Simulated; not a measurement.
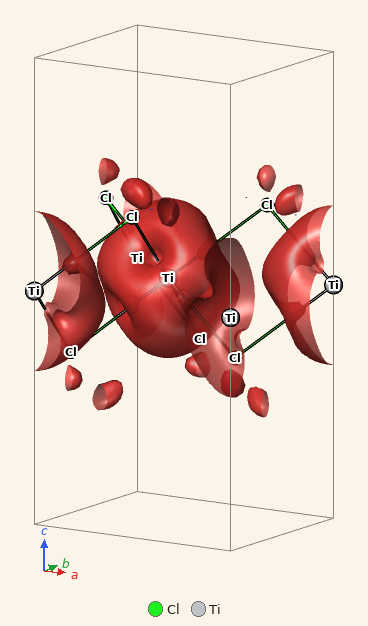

Figure 1: TiCl₃ (slab). Isosurfaces of the spin density (up minus down) at +0.015 (red) and −0.015 e/Å³ (blue), seen slightly off an axis. Sticks mark near contacts.

Spin-polarised.

Theory: DFT PBE+D3(BJ), scalar-relativistic, plane waves, PAW.

In a PAW calculation such maps are meaningful between the atoms, not at the nuclei.

Question: Which atoms carry the moments, and with what signs?

Answer: The largest spin moments sit on Ti: +0.8 μB (×2) in one cell of 8 atoms: parallel moments (a ferromagnetic arrangement) in this solution. The cell of the calculation (8 atoms) carries 2.0 μB of net spin moment.

Time and hardware: a run of the PBE+D3(BJ) single point behind this needed 28 s of wall time on 4 threads of Intel Xeon 6975P-C (Granite Rapids). Shared host; development build.
